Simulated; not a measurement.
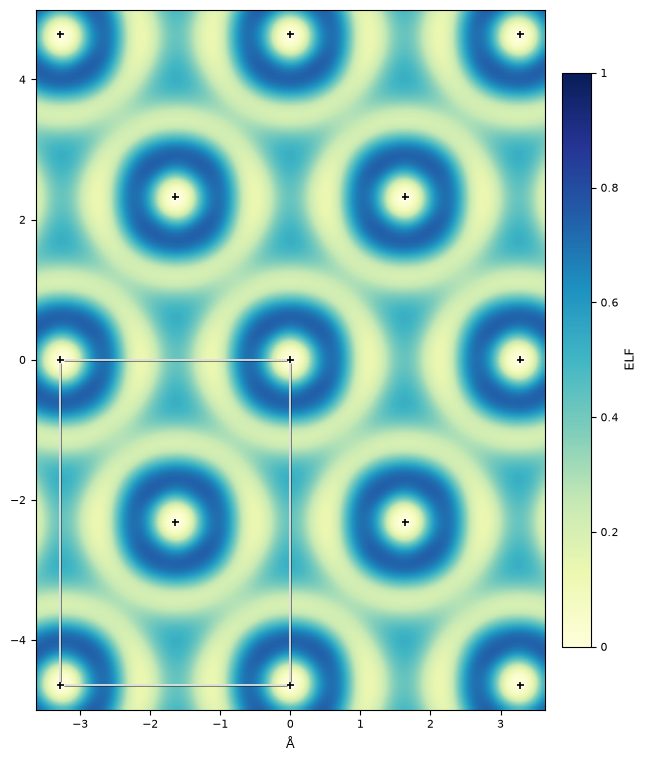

The electron localisation function on a plane through atoms (crosses mark nuclei in the plane).

Level of theory: DFT, r2SCAN, PAW with the program's default frozen-core files, scalar-relativistic; relaxation of cell and atoms.

Candidates:
A. Au, a = 4.12 Å, b = 4.12 Å, c = 4.12 Å, α = 90.00°, β = 90.00°, γ = 90.00°. Space group Fm-3m; computed without spin polarisation.
B. Ca₂AsI, a = 4.32 Å, b = 4.32 Å, c = 21.85 Å, α = 90.00°, β = 90.00°, γ = 120.00°. Space group R-3m.
C. Ta, a = 3.28 Å, b = 3.28 Å, c = 3.28 Å, α = 90.00°, β = 90.00°, γ = 90.00°. Space group Im-3m; computed pressure about 4 GPa in this cell; computed without spin polarisation.

Q: Which candidate gave the map?

A: Candidate C: Ta on the (011̄) plane of the conventional cell, which holds Ta. Ta–Ta (2.84 Å): the ELF is about 0.30 at the midpoint (no shared electron pair shows on this line).

Time and hardware: 3 timed runs behind this (r2SCAN relaxation) took 19 to 51 s of wall time each, on one thread of Intel Xeon 6975P-C (Granite Rapids) or Intel Xeon Platinum 8488C (Sapphire Rapids). The hosts were shared, and the program was a development build.
